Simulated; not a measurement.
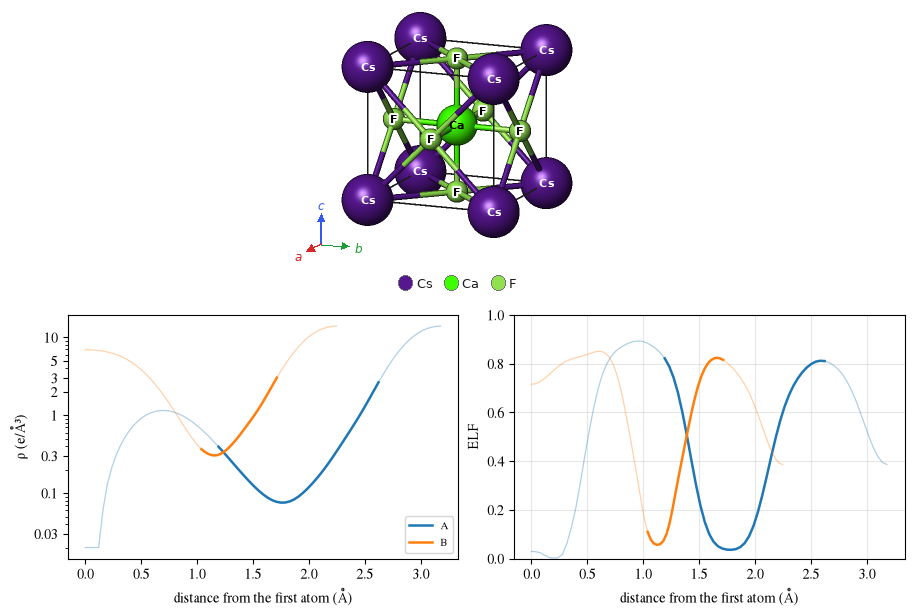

Figure. CsCaF₃. Valence electron density and ELF along straight lines between neighbouring atoms. Thin, pale parts lie inside the atomic spheres. The structure is drawn too.

Space group Pm-3m; a cell that goes back to a database of computed crystals (as listed there, or changed since), not necessarily the ambient phase; started from the database structure prototype, which need not be the ambient phase.

The calculation used DFT, PBEsol, plane waves, PAW.

Core electrons are frozen (PAW), and the valence fields are smoothed inside the atomic spheres.

```
Cs Ca F
1.0
     4.49382    0.00000    0.00000
     0.00000    4.49382    0.00000
     0.00000    0.00000    4.49382
Cs Ca F
1 1 3
Direct
  0.00000 0.00000 0.00000
  0.50000 0.50000 0.50000
  0.00000 0.50000 0.50000
  0.50000 0.00000 0.50000
  0.50000 0.50000 0.00000
```

Question: Which curve belongs to which contact (Ca–F and Cs–F)? The first atom named is at distance zero.

Answer: Curve A: Cs–F (3.18 Å): ρ is about 0.1 e/Å³ halfway, with its minimum of 0.08 e/Å³ about 1.7 Å from Cs; the ELF is about 0.10 at the midpoint (a largely ionic contact). Curve B: Ca–F (2.25 Å): ρ at the midpoint is about 0.31 e/Å³; the ELF peaks at about 0.80 in the valence shell of F, 0.6 Å from its nucleus, and drops to about 0.05 between the two atoms: an ionic contact with no shared pair.

Time and hardware: the PBEsol relaxation behind this (5 atoms in its input) took 5 s (wall time) on 4 threads of Arm Neoverse V2, with a peak memory of 0.42 GiB. Launch command: `dft run input.yaml --threads 4 --pin off --max-ram 5529MiB --backend cpu --events-out ev --progress --plain --runs-dir out`. The host was shared, so the time is rough. The program was a development build.
